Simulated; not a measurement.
The coordinates of a crystal:

```cif
data_structure
_symmetry_space_group_name_H-M 'P 4/m m m'
_symmetry_Int_Tables_number 123
_cell_length_a 3.8148
_cell_length_b 3.8148
_cell_length_c 3.7400
_cell_angle_alpha 90.000
_cell_angle_beta 90.000
_cell_angle_gamma 90.000
_cell_volume 54.43
loop_
_atom_site_label
_atom_site_type_symbol
_atom_site_symmetry_multiplicity
_atom_site_Wyckoff_symbol
_atom_site_fract_x
_atom_site_fract_y
_atom_site_fract_z
_atom_site_occupancy
Cu1 Cu 2 e 0.00000 0.50000 0.50000 1
Cu2 Cu 1 c 0.50000 0.50000 0.00000 1
Au1 Au 1 a 0.00000 0.00000 0.00000 1
```

Q: Work out the structure from the coordinates.

A: The solid is Cu$_{3}$Au. Strictly the space group is P4/mmm (No. 123, within 0.01 Å). It is a distorted form of a primitive cubic structure, space group Pm-3m (No. 221) within 0.25 Å: Cu₃Au (L1₂) type. In the cell are 3 Cu, 1 Au, which makes 1 formula unit. The coordination shell of Cu holds eight Cu and four Au in a cuboctahedral arrangement (2.67 to 2.70 Å to Cu, 2.67 to 2.70 Å to Au). Au is linked to twelve Cu in a cuboctahedral arrangement at 2.67 to 2.70 Å. The bonds build a three-dimensional framework.

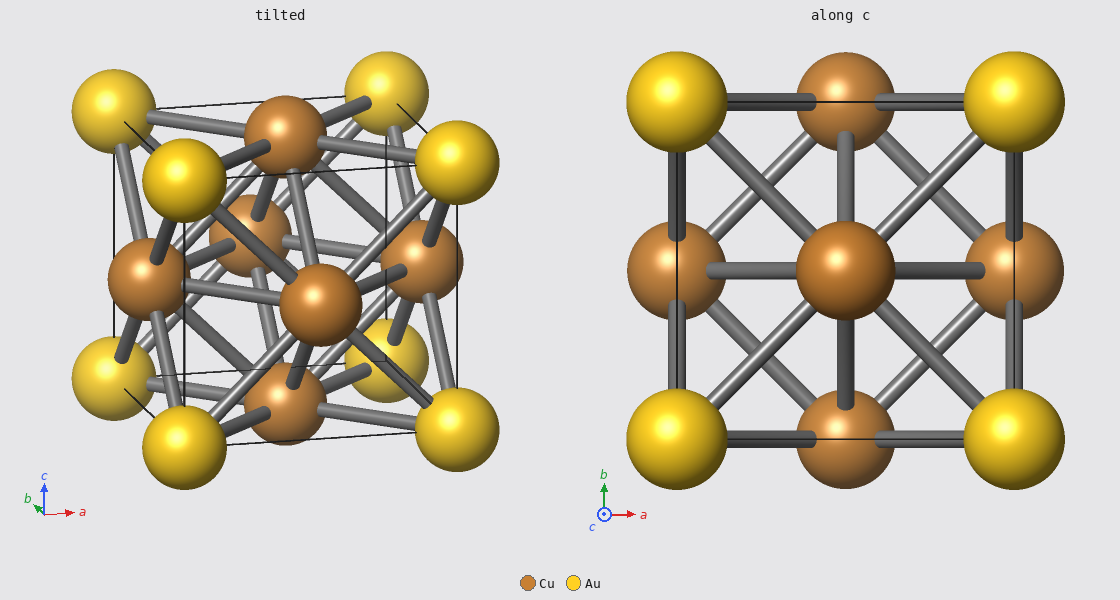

Ball-and-stick representation of a periodic structure, projected slightly off an axis and along the c axis. The frame is the unit cell; atoms at its boundary are shown with their periodic copies.

The structure comes from a structure as deposited in the Crystallography Open Database. The cell was then strained or its atoms displaced on purpose. The program was used for an electronic-structure calculation on it.

At this level of theory the run's own cell isn't at rest (stretched, at -14 GPa), so its distances can differ from those at equilibrium, the more so the softer the solid.

The run behind this (4 atoms in its input) took 6.1 s of wall time on one thread of Intel Xeon 6975P-C (Granite Rapids), with a peak memory of 0.55 GiB. Command: `dft run input.yaml --threads 1 --pin off --max-ram 4096MiB --backend cpu --events-out ev --progress --plain --runs-dir out`. The host was shared, and the program was a development build.
